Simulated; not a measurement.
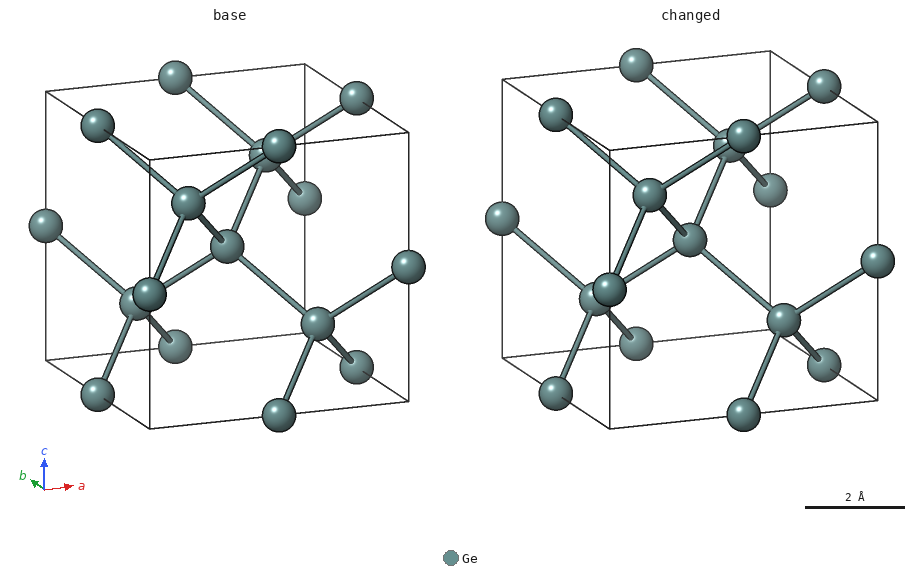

Left: a symmetric starting cell of Ge. Right: the same structure after one change, at the same scale. Style: ball-and-stick. Shown: the conventional cell (4 times the calculation's cell), slightly off an axis. Lengths and directions refer to the drawn axes.

These are results of DFT PBE, scalar-relativistic, plane waves, PAW, not measurements. Settings: plane-wave cutoff 420 eV; k-point mesh 14 × 14 × 14; occupations gaussian; smearing width 0.1 eV; no spin polarisation.

Question: What distinguishes the right structure from the left one?

Answer: All lengths are scaled by +3.6 % (volume +11.1 %), the atoms keeping their fractional coordinates. No relaxation follows. The starting cell wasn't computed here and needn't be at equilibrium, so the pressure needn't be due to the change alone.

Question: How do the computed properties respond?

Answer: The pressure is −2.6 GPa (not all of it need come from the change, since the unchanged cell can be under pressure at this level too). All forces vanish by symmetry. Some distances before and after: Ge–Ge 2.450 → 2.537 Å. The space group stays Fd-3m (No. 227).

Run time: the PBE single point behind this (2 atoms in its input) took 2.6 s on one thread (processor not recorded). The program was a development build.
